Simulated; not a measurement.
# Run report: WO3, geometry relaxation (part 1 of 2)

- system: WO3 (P4/nmm, 8 atoms in the cell)
- method: DFT PBEsol, scalar-relativistic, plane waves, PAW, no spin polarisation

The structure derives from a Materials Project entry.

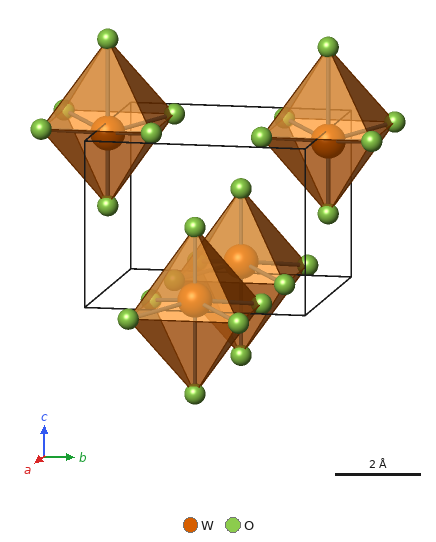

The structure as given in the input (polyhedral view of the cell of the calculation, seen slightly off an axis; polyhedra are completed across the faces of the cell).

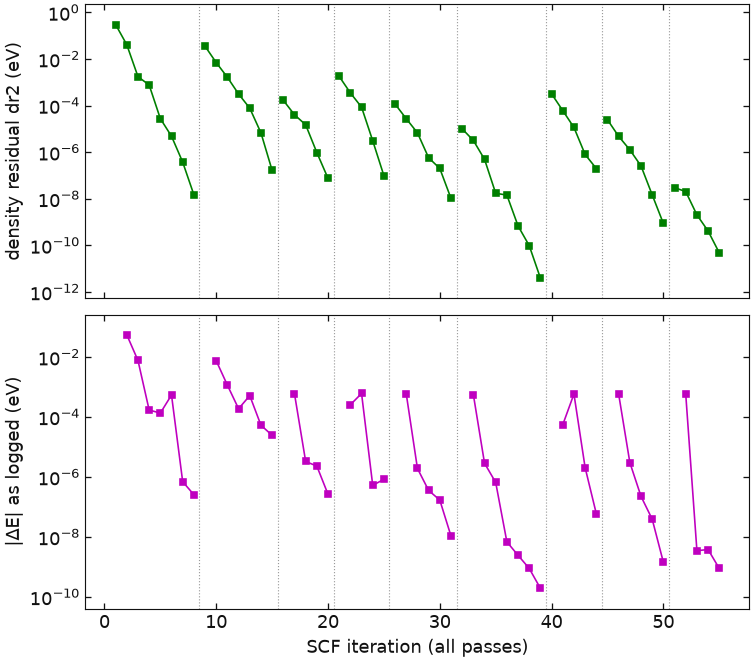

Convergence of the self-consistent field: density residual dr2 and size of the energy change against the SCF iteration. The dotted lines part the SCF passes of the relaxation: geometry steps, rejected trials and re-solves on a re-selected basis. The 9 passes take 5 to 8 iterations each, 55 in all.

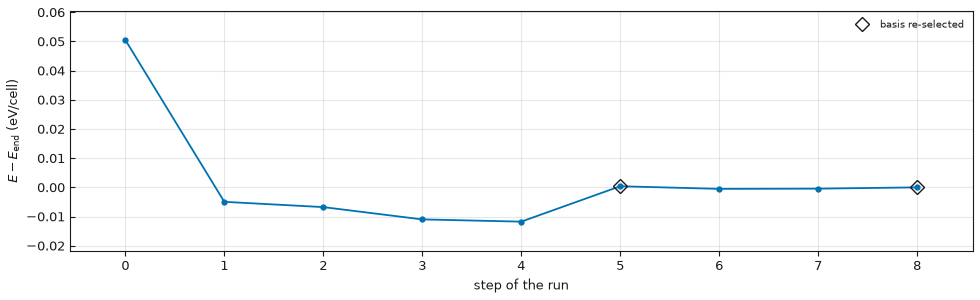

Progress of the relaxation, step by step (the first geometry is step 0 here and step 1 in the log).

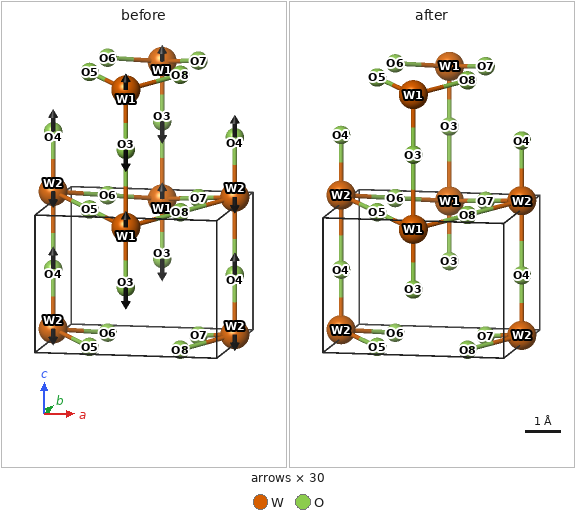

Before (left) and after (right) the relaxation, at one scale (ball-and-stick view of the cell of the calculation, repeated 1 × 1 × 2, seen slightly off an axis). The black arrows give the displacements (without the part carried along by the change of the cell), magnified 30 times. The energy falls by 51.0 meV per cell of the calculation in 6 geometry steps. The largest force component goes from 0.18 to 0.00016 eV/Å. Pressure: −4.79 GPa at the start and −0.01 GPa at the end. 1 further SCF at an unchanged geometry re-selected the plane-wave basis for the new cell. The largest moves relative to the cell, 0.022 Å, are those of O3 and O4. By element the largest moves are O 0.022 Å, W 0.016 Å. The volume changes by −3.0 %, with a = b 5.343 → 5.315 Å (−0.5 %), c 4.014 → 3.933 Å (−2.0 %). Among the contacts that change: W1–O3 2.262 → 2.178 Å, W1–O5 1.909 → 1.896 Å. The space group stays P4/nmm (No. 129). The energy change given includes the shifts at the re-selections in mid-walk, which come without any move. A last SCF at the same geometry on a re-selected plane-wave basis shifts the energy by +0.4 meV per cell of the calculation. (Atoms are counted from 1 in the order of the input.)

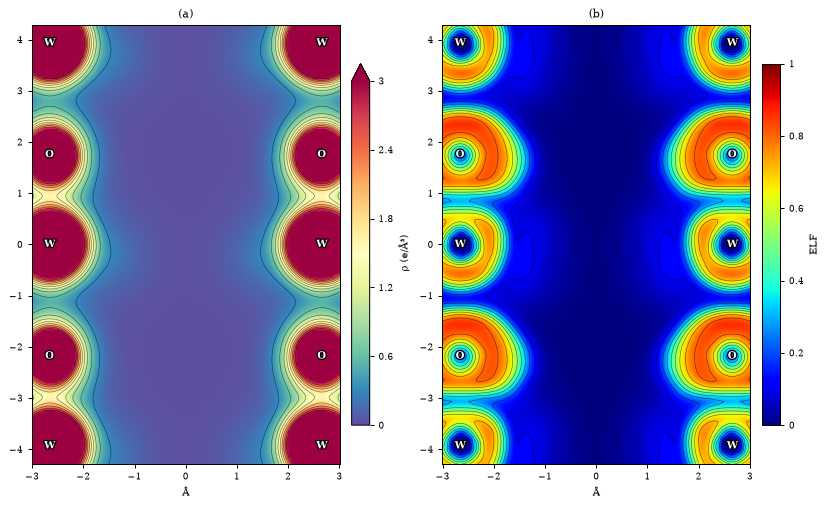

(a) valence charge density (pseudo); (b) electron localisation function on the (100) plane of the conventional cell. W–O (1.75 Å): the density is about 1.7 e/Å³ at the midpoint; the ELF peaks at about 0.75 in the valence shell of O, 0.5 Å from its nucleus, and drops to about 0.30 between the two atoms. The density dies away to nearly zero in the voids. The strong features right at W lie inside the PAW spheres (semicore, d or f shells) and say nothing about bonding. The fields are those of the smooth PAW valence density.

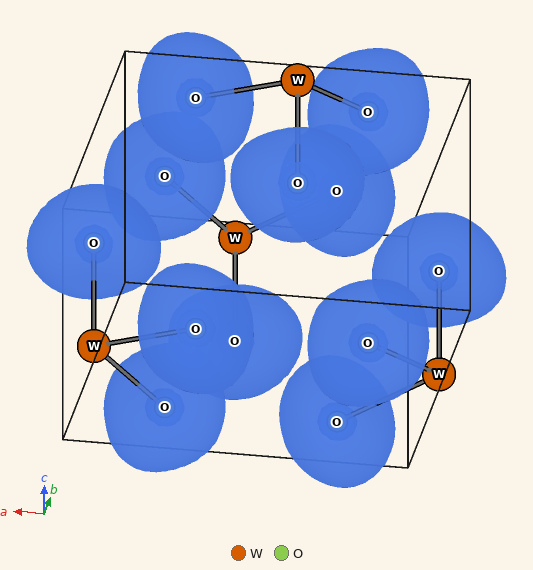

Isosurface of the electron localisation function at 0.6 (blue), seen at an oblique angle. Only the valence region is drawn (cores and ρ < 0.01 e/Å³ removed). Sticks mark near contacts. The outline is the cell set on symmetry axes. Along the contacts the grid gives the following. W–O (1.75 Å): the ELF peaks at about 0.75 in the valence shell of O, 0.5 Å from its nucleus, and drops to about 0.30 between the two atoms. W–O (1.90 Å): the ELF peaks at about 0.80 in the valence shell of O, 0.6 Å from its nucleus, and drops to about 0.25 between the two atoms.

The input that produced these results follows, with the program's output.

**Input**
```yaml
crystal:
  lattice:
    - [5.3430740876, 0.0, 0.0]
    - [0.0, 5.3430740876, 0.0]
    - [0.0, 0.0, 4.0136956004]
  atoms:
    - { symbol: W, position: [0.5, 0.0, 0.9314498047] }
    - { symbol: W, position: [0.0, 0.5, 0.0685501953] }
    - { symbol: O, position: [0.5, 0.0, 0.4949883736] }
    - { symbol: O, position: [0.0, 0.5, 0.5050116264] }
    - { symbol: O, position: [0.25, 0.25, 0.0] }
    - { symbol: O, position: [0.25, 0.75, 0.0] }
    - { symbol: O, position: [0.75, 0.75, 0.0] }
    - { symbol: O, position: [0.75, 0.25, 0.0] }
basis:
  ecutwfc: 420
kpoints:
  mp_grid: { grid: [6, 6, 8] }
hamiltonian:
  xc: pbesol
scf:
  occupations: { method: gaussian, width: 0.02 }
output:
  forces: true
  stress: true
  eigenvalues: true
  write_density: true
  write_potential: true
  elf: true
  volumetric_format: npy
relax:
  adjacent_minimum: "off"
  f_tol: 0.005
  max_steps: 50
  cell: { stress_tol: 0.05 }
```

Launched with:
```bash
dft run input.yaml --threads 2 --pin off --max-ram 5120MiB --backend cpu --events-out ev --progress --plain --runs-dir out
```

**Output**
```
Engine: dft, x86_64-unknown-linux-gnu
Pseudopotentials: kind: paw
Pseudopotential: W, paw, valence charge 14, recommended cutoff 420 eV (normal), W.paw
Pseudopotential: O, paw, valence charge 6, recommended cutoff 420 eV (normal), O.paw
Functional definition: PBEsol
  exchange = pbesol_x
  correlation = pbesol_c
Crystal: 8 atoms, lattice volume = 114.585 Å³
Basis set: ecut = 420 eV, 2189 PW (Γ), exchange–correlation on 72×72×54 points (8 copies of the dense FFT grid, shifted against one another)
Bands: 40, of which v1, the nominal top of the filled ones, is band 32 counted from 1 (31 counted from 0)
Symmetry: 16 space group operations
Space group: P4/nmm (ITA 129), of the structure as read, at distance tolerance 4.9e-5 Å
k-points: 50 of 288
Non-local potential: W, projectors of the file, l = 0: 3, l = 1: 2, l = 2: 2, l = 3: 1
Non-local potential: O, projectors of the file, l = 0: 2, l = 1: 2, l = 2: 1
PAW form: soft (Blöchl's): semilocal exchange-correlation on the pseudo side does not see the compensation charge
PAW frozen core: W, regenerated for the run's functional, and the local potential with it (the file was generated under x = pbe(κ = 0.804, μ = 0.2195149727645171), c = pbe(β = 0.06672455060314922))
PAW frozen core: O, regenerated for the run's functional, and the local potential with it (the file was generated under x = pbe(κ = 0.804, μ = 0.2195149727645171), c = pbe(β = 0.06672455060314922))
PAW one-centre angular grid: W, 590 points (default); XC on 64 Gauss nodes
PAW one-centre angular grid: O, 110 points (default); XC on 64 Gauss nodes
Initial density: superposition of atomic densities (neutral atoms: chi_scale 0, normalization atom), corrected by the library's trained network
Initial wavefunctions: pseudopotential atomic-orbital guess
Functional: x = pbesol(κ = 0.804, μ = 0.12345679012345678), c = pbesol(β = 0.046)
SCF iter   1: F=—  HF=-23880.447350 eV  |F-HF|=—  |Δ(HF+E_count)|=         —  Δρ=1.72e-2  dr2=3.03e-1  ethr=1.77e-3  ⟨swp⟩=6.1  Hψ=7987  notcnv=0
preconditioner: auto → Resta (q_TF=auto, 2.476 Å⁻¹)  ε∞=5.7  [insulator: Δε(μ)=0.282 eV  Ē_g=11.116 eV  σ=0.020 eV  W_gap=1.00  n_scr=30 (ndim 8)  ℏωp=24.0 eV  f_vac=0.205  D(μ)=0.00/eV (n_scr^D=0)  ε∞_Penn≈5.7]
SCF iter   2: F=—  HF=-23880.391794 eV  |F-HF|=—  |Δ(HF+E_count)|=   5.56e-2  Δρ=6.15e-3  dr2=4.12e-2  ethr=4.73e-4  ⟨swp⟩=2.0  Hψ=3585  notcnv=0  defer=97
SCF iter   3: F=—  HF=-23880.384048 eV  |F-HF|=—  |Δ(HF+E_count)|=   7.75e-3  Δρ=1.58e-3  dr2=1.76e-3  ethr=6.43e-5  ⟨swp⟩=2.0  Hψ=3106  notcnv=0  defer=97
SCF iter   4: F=—  HF=-23880.384220 eV  |F-HF|=—  |Δ(HF+E_count)|=   1.72e-4  Δρ=8.39e-4  dr2=7.70e-4  ethr=2.75e-6  ⟨swp⟩=2.0  Hψ=3806  notcnv=0  defer=97
SCF iter   5: F=—  HF=-23880.384084 eV  |F-HF|=—  |Δ(HF+E_count)|=   1.36e-4  Δρ=1.80e-4  dr2=2.78e-5  ethr=1.20e-6  ⟨swp⟩=2.0  Hψ=2765  notcnv=0  defer=97
SCF iter   6: F=—  HF=-23880.383539 eV  |F-HF|=—  |Δ(HF+E_count)|=   5.45e-4  Δρ=5.57e-5  dr2=4.87e-6  ethr=4.34e-8  ⟨swp⟩=2.0  Hψ=3312  notcnv=0  defer=97
SCF iter   7: F=—  HF=-23880.383538 eV  |F-HF|=—  |Δ(HF+E_count)|=   6.97e-7  Δρ=1.66e-5  dr2=3.77e-7  ethr=7.61e-9  ⟨swp⟩=2.2  Hψ=2346  notcnv=0  defer=97
SCF iter   8: F=-23880.383539 eV  HF=-23880.383539 eV  |F-HF|=3.23e-8  |Δ(HF+E_count)|=   2.58e-7  Δρ=2.65e-6  dr2=1.50e-8  ethr=1.56e-10  ⟨swp⟩=14.8  Hψ=14119  notcnv=0
SCF 1 converged in 8 iterations: F = -23880.383539 eV  dr2 = 1.50e-8
  greatest PAW one-centre occupation: 1.000 electrons in one spin orbital (limit 2), on the W atom at site 1 (counted from 0), in its partial waves of l = 0
relax step   1: F+E_penalty+E_count = -23880.38353859 eV  Δ(F+E_penalty+E_count) = +0.000e0 eV  max|allowed force component| = 1.765e-1 eV/Å  Δτ_max = 0.0000 Å  P = -4.786 GPa  Ω = 114.585 Å³  (8 SCF iters, dr2 threshold 1.00e-7 eV, accepted)
Crystal: 8 atoms, lattice volume = 111.420 Å³
Basis set: ecut = 420 eV, 2141 PW (Γ), exchange–correlation on 72×72×54 points (8 copies of the dense FFT grid, shifted against one another)
Initial density: handed on by an earlier stage of this run
Initial wavefunctions: those handed on with the density
iter 1 solved again at ethr=5.45e-5 eV; its pass at ethr=3.10e-3 eV (dr2=3.49e-2 eV) is discarded
SCF iter   1: F=—  HF=-23880.448373 eV  |F-HF|=—  |Δ(HF+E_count)|=         —  Δρ=6.45e-3  dr2=3.56e-2  ethr=5.45e-5  ⟨swp⟩=2.4  Hψ=9466  notcnv=0
preconditioner: auto → Resta (q_TF=auto, 2.487 Å⁻¹)  ε∞=5.5  [insulator: Δε(μ)=0.612 eV  Ē_g=11.485 eV  σ=0.020 eV  W_gap=1.00  n_scr=30 (ndim 8)  ℏωp=24.4 eV  f_vac=0.191  D(μ)=0.00/eV (n_scr^D=0)  ε∞_Penn≈5.5]
SCF iter   2: F=—  HF=-23880.440797 eV  |F-HF|=—  |Δ(HF+E_count)|=   7.58e-3  Δρ=2.61e-3  dr2=7.06e-3  ethr=5.45e-5  ⟨swp⟩=2.0  Hψ=3528  notcnv=0
SCF iter   3: F=—  HF=-23880.439640 eV  |F-HF|=—  |Δ(HF+E_count)|=   1.16e-3  Δρ=1.26e-3  dr2=1.65e-3  ethr=1.10e-5  ⟨swp⟩=2.0  Hψ=3303  notcnv=0
SCF iter   4: F=—  HF=-23880.439450 eV  |F-HF|=—  |Δ(HF+E_count)|=   1.90e-4  Δρ=4.70e-4  dr2=3.17e-4  ethr=2.59e-6  ⟨swp⟩=2.7  Hψ=3309  notcnv=0
SCF iter   5: F=—  HF=-23880.438929 eV  |F-HF|=—  |Δ(HF+E_count)|=   5.21e-4  Δρ=2.39e-4  dr2=7.80e-5  ethr=4.95e-7  ⟨swp⟩=2.0  Hψ=3023  notcnv=0
SCF iter   6: F=—  HF=-23880.438982 eV  |F-HF|=—  |Δ(HF+E_count)|=   5.36e-5  Δρ=6.37e-5  dr2=6.81e-6  ethr=1.22e-7  ⟨swp⟩=2.0  Hψ=2767  notcnv=0
SCF iter   7: F=-23880.439008 eV  HF=-23880.439007 eV  |F-HF|=1.40e-6  |Δ(HF+E_count)|=   2.46e-5  Δρ=1.15e-5  dr2=1.67e-7  ethr=1.25e-9  ⟨swp⟩=10.2  Hψ=16117  notcnv=0
SCF 2 converged in 7 iterations: F = -23880.439008 eV  dr2 = 1.67e-7
relax step   2: F+E_penalty+E_count = -23880.43900821 eV  Δ(F+E_penalty+E_count) = -5.547e-2 eV  max|allowed force component| = 2.896e-1 eV/Å  Δτ_max = 0.0184 Å  P = +0.571 GPa  Ω = 111.420 Å³  energy of the carried Pulay correction = +1.338e-2 eV  (7 SCF iters, dr2 threshold 8.00e-7 eV, accepted)
Crystal: 8 atoms, lattice volume = 111.536 Å³
iter 1 solved again at ethr=3.01e-7 eV; its pass at ethr=3.10e-3 eV (dr2=1.93e-4 eV) is discarded
SCF iter   1: F=—  HF=-23880.441423 eV  |F-HF|=—  |Δ(HF+E_count)|=         —  Δρ=6.08e-4  dr2=1.70e-4  ethr=3.01e-7  ⟨swp⟩=2.9  Hψ=9322  notcnv=0
preconditioner: auto → Resta (q_TF=auto, 2.487 Å⁻¹)  ε∞=5.5  [insulator: Δε(μ)=0.562 eV  Ē_g=11.441 eV  σ=0.020 eV  W_gap=1.00  n_scr=30 (ndim 8)  ℏωp=24.4 eV  f_vac=0.200  D(μ)=0.00/eV (n_scr^D=0)  ε∞_Penn≈5.5]
SCF iter   2: F=—  HF=-23880.440822 eV  |F-HF|=—  |Δ(HF+E_count)|=   6.01e-4  Δρ=2.99e-4  dr2=4.07e-5  ethr=2.66e-7  ⟨swp⟩=2.0  Hψ=2829  notcnv=0
SCF iter   3: F=—  HF=-23880.440819 eV  |F-HF|=—  |Δ(HF+E_count)|=   3.30e-6  Δρ=1.25e-4  dr2=1.51e-5  ethr=6.37e-8  ⟨swp⟩=2.7  Hψ=3816  notcnv=0
SCF iter   4: F=—  HF=-23880.440817 eV  |F-HF|=—  |Δ(HF+E_count)|=   2.32e-6  Δρ=2.88e-5  dr2=9.71e-7  ethr=2.36e-8  ⟨swp⟩=2.0  Hψ=2876  notcnv=0
SCF iter   5: F=-23880.440817 eV  HF=-23880.440817 eV  |F-HF|=9.72e-8  |Δ(HF+E_count)|=   2.66e-7  Δρ=6.93e-6  dr2=7.60e-8  ethr=1.25e-9  ⟨swp⟩=11.1  Hψ=14495  notcnv=0
the search or the solves at the SCF's close seem to have found levels that the self-consistency loop had missed (the run counts 2). By its estimate they hold under 1e-12 electrons; where the run keeps them, the occupations were computed again with them
SCF 3 converged in 5 iterations: F = -23880.440817 eV  dr2 = 7.60e-8
relax step   3: F+E_penalty+E_count = -23880.44081709 eV  Δ(F+E_penalty+E_count) = -1.809e-3 eV  max|allowed force component| = 1.944e-1 eV/Å  Δτ_max = 0.0047 Å  P = +0.178 GPa  Ω = 111.536 Å³  energy of the carried Pulay correction = +1.288e-2 eV  (5 SCF iters, dr2 threshold 8.00e-7 eV, accepted)
Crystal: 8 atoms, lattice volume = 111.383 Å³
iter 1 solved again at ethr=2.86e-6 eV; its pass at ethr=3.10e-3 eV (dr2=1.83e-3 eV) is discarded
SCF iter   1: F=—  HF=-23880.445903 eV  |F-HF|=—  |Δ(HF+E_count)|=         —  Δρ=1.67e-3  dr2=1.80e-3  ethr=2.86e-6  ⟨swp⟩=2.7  Hψ=9932  notcnv=0
preconditioner: auto → Resta (q_TF=auto, 2.488 Å⁻¹)  ε∞=5.6  [insulator: Δε(μ)=0.567 eV  Ē_g=11.422 eV  σ=0.020 eV  W_gap=1.00  n_scr=30 (ndim 8)  ℏωp=24.4 eV  f_vac=0.199  D(μ)=0.00/eV (n_scr^D=0)  ε∞_Penn≈5.6]
SCF iter   2: F=—  HF=-23880.445645 eV  |F-HF|=—  |Δ(HF+E_count)|=   2.58e-4  Δρ=8.97e-4  dr2=3.53e-4  ethr=2.81e-6  ⟨swp⟩=2.0  Hψ=2944  notcnv=0
SCF iter   3: F=—  HF=-23880.445030 eV  |F-HF|=—  |Δ(HF+E_count)|=   6.14e-4  Δρ=4.29e-4  dr2=8.63e-5  ethr=5.51e-7  ⟨swp⟩=2.0  Hψ=3064  notcnv=0
SCF iter   4: F=—  HF=-23880.445030 eV  |F-HF|=—  |Δ(HF+E_count)|=   5.28e-7  Δρ=6.24e-5  dr2=3.11e-6  ethr=1.35e-7  ⟨swp⟩=2.3  Hψ=2855  notcnv=0
SCF iter   5: F=-23880.445031 eV  HF=-23880.445030 eV  |F-HF|=9.91e-8  |Δ(HF+E_count)|=   8.41e-7  Δρ=8.79e-6  dr2=9.83e-8  ethr=1.25e-9  ⟨swp⟩=12.5  Hψ=16014  notcnv=0
SCF 4 converged in 5 iterations: F = -23880.445031 eV  dr2 = 9.83e-8
relax step   4: F+E_penalty+E_count = -23880.44503052 eV  Δ(F+E_penalty+E_count) = -4.213e-3 eV  max|allowed force component| = 2.471e-2 eV/Å  Δτ_max = 0.0134 Å  P = -0.184 GPa  Ω = 111.383 Å³  energy of the carried Pulay correction = +1.354e-2 eV  (5 SCF iters, dr2 threshold 8.00e-7 eV, accepted)
Crystal: 8 atoms, lattice volume = 111.249 Å³
iter 1 solved again at ethr=1.96e-7 eV; its pass at ethr=3.10e-3 eV (dr2=1.25e-4 eV) is discarded
SCF iter   1: F=—  HF=-23880.446395 eV  |F-HF|=—  |Δ(HF+E_count)|=         —  Δρ=4.85e-4  dr2=1.17e-4  ethr=1.96e-7  ⟨swp⟩=2.9  Hψ=9597  notcnv=0
preconditioner: auto → Resta (q_TF=auto, 2.488 Å⁻¹)  ε∞=5.6  [insulator: Δε(μ)=0.569 eV  Ē_g=11.422 eV  σ=0.020 eV  W_gap=1.00  n_scr=30 (ndim 8)  ℏωp=24.4 eV  f_vac=0.199  D(μ)=0.00/eV (n_scr^D=0)  ε∞_Penn≈5.6]
SCF iter   2: F=—  HF=-23880.445804 eV  |F-HF|=—  |Δ(HF+E_count)|=   5.91e-4  Δρ=2.54e-4  dr2=2.75e-5  ethr=1.82e-7  ⟨swp⟩=2.0  Hψ=3045  notcnv=0
SCF iter   3: F=—  HF=-23880.445802 eV  |F-HF|=—  |Δ(HF+E_count)|=   1.93e-6  Δρ=1.30e-4  dr2=6.83e-6  ethr=4.30e-8  ⟨swp⟩=2.0  Hψ=2664  notcnv=0
SCF iter   4: F=—  HF=-23880.445803 eV  |F-HF|=—  |Δ(HF+E_count)|=   3.58e-7  Δρ=2.87e-5  dr2=5.81e-7  ethr=1.07e-8  ⟨swp⟩=1.8  Hψ=2496  notcnv=0
SCF iter   5: F=—  HF=-23880.445803 eV  |F-HF|=—  |Δ(HF+E_count)|=   1.70e-7  Δρ=1.35e-5  dr2=2.01e-7  ethr=1.86e-10  ⟨swp⟩=10.4  Hψ=13944  notcnv=0
SCF iter   6: F=-23880.445803 eV  HF=-23880.445803 eV  |F-HF|=2.06e-8  |Δ(HF+E_count)|=   1.08e-8  Δρ=2.78e-6  dr2=1.05e-8  ethr=1.86e-10  ⟨swp⟩=9.0  Hψ=12900  notcnv=0
SCF 5 converged in 6 iterations: F = -23880.445803 eV  dr2 = 1.05e-8
relax step   5: F+E_penalty+E_count = -23880.44580291 eV  Δ(F+E_penalty+E_count) = -7.724e-4 eV  max|allowed force component| = 4.704e-3 eV/Å  Δτ_max = 0.0041 Å  P = -0.013 GPa  Ω = 111.249 Å³  energy of the carried Pulay correction = +1.412e-2 eV  (6 SCF iters, dr2 threshold 1.19e-7 eV, accepted)
Initial wavefunctions: pseudopotential atomic-orbital guess (no wavefunctions were taken with the density)
iter 1 solved again at ethr=2.84e-8 eV; its pass at ethr=3.10e-3 eV (dr2=1.82e-5 eV) is discarded
```

Time and hardware: the PBEsol cell relaxation behind this (8 atoms in its input) took 97 s of wall time on 2 threads of Intel Xeon Platinum 8259CL (Skylake/Cascade Lake), with a peak memory of 0.57 GiB. The host was shared, so the time is rough. The program was a development build.
